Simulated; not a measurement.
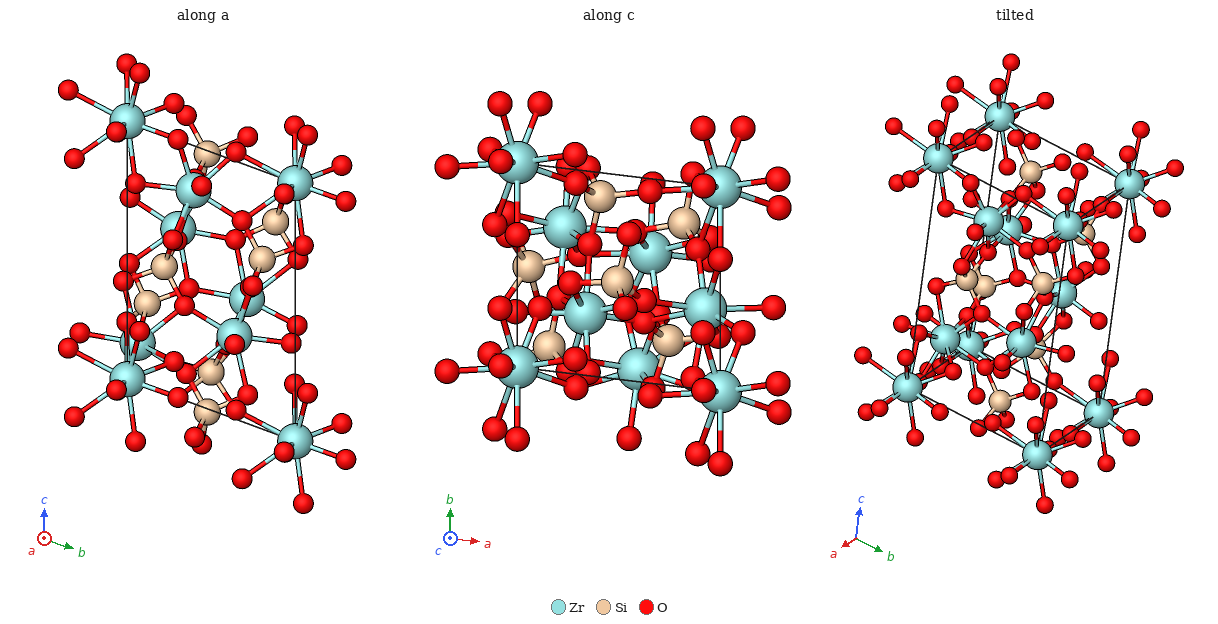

Crystal structure, ball-and-stick style, seen along the a axis, along the c axis and slightly off an axis. Atoms at the boundary of the simulation cell (the box) are drawn once for each face, edge or corner they touch. A few atoms beyond the faces are included. Cell: a = 6.678 Å, b = 6.678 Å, c = 10.195 Å, α = 109.12°, β = 109.12°, γ = 90.00°.

The structure is one of Zr₆Si₆O₂₅. The structure is triclinic, space group P1. It has 37 atoms to the cell (6 Zr, 6 Si, 25 O). The neighbours of O are two Zr and one Si (about 2.1 to 2.7 Å to Zr, 1.6 to 1.8 Å to Si). Some metal-metal contacts may not be counted. The bonds build a three-dimensional framework.

The initial geometry was a structure listed in the Materials Project, repeated into a supercell with a point defect put in. The atoms were relaxed in a fixed cell with the program, DFT PBE, scalar-relativistic, plane waves, PAW.

The PBE relaxation behind this (37 atoms in its input) took 93 s of wall time on 8 threads of Arm Neoverse V1, with a peak memory of 2.5 GiB. The host was shared with other jobs. The program was a development build.
